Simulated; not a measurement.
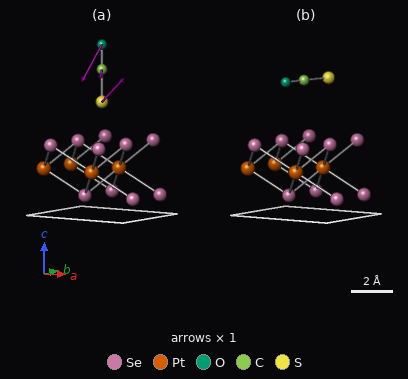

The structure of a slab of composition Pt4CSe8SO (cut from the P-3m1 phase) before (left) and after (right) a constrained relaxation, at one scale. The purple arrows give the displacements, at their true length.

The picture is a ball-and-stick view of the cell of the calculation, outlined in the plane, without the vacuum (origin shifted), seen from a free direction.

Case: 1 COS a cell, upright, over a bridge Se-Se site. The slab is the (0 0 1) face of PtSe2 with COS on it. 4 atoms are held fixed.

All numbers below come from DFT PBE+D3(BJ), scalar-relativistic, plane waves, PAW. (plane-wave cutoff 420 eV; k-point mesh 3 × 3 × 1; occupations gaussian; smearing width 0.1 eV; no spin polarisation; dipole correction; atoms relaxed in a fixed cell; force threshold 0.04 eV/Å; at most 100 steps)

Q: Summarise the run.

A: The atom that moves furthest is the O atom (2.23 Å at 35° to the normal (−c side)). Largest moves by element: O 2.23 Å, S 1.84 Å, C 0.54 Å, Se 0.01 Å. Pt stays in place. The lattice vectors keep their values. Some distances before and after: S–Se 2.763 → 3.960 Å, C–O 1.237 → 1.169 Å, C–S 1.611 → 1.567 Å. After 29 accepted moves (32 points after the start) the energy has fallen by 0.896 eV per cell of the calculation. Largest force component: 5.2 eV/Å at the start, 0.016 eV/Å at the end. The line search rejected the trial step at point 8 of the run, counted from 0. 2 steps only repeated the SCF at the same geometry. The forces were under the threshold at step 9 (counted from 0), but the run went on from there.

Limits of the set-up: the periodic images lie only 7.5 Å apart, so the values are limited by the cell's size.

The PBE+D3(BJ) relaxation behind this (15 atoms in its input) took 11 min of wall time on 4 threads of Arm Neoverse V2, with a peak memory of 2.8 GiB. Command: `dft run input.yaml --threads 4 --pin off --max-ram 10240MiB --backend cpu --events-out ev --progress --plain --runs-dir out`. The host was shared, so the time is rough. The program was a development build.
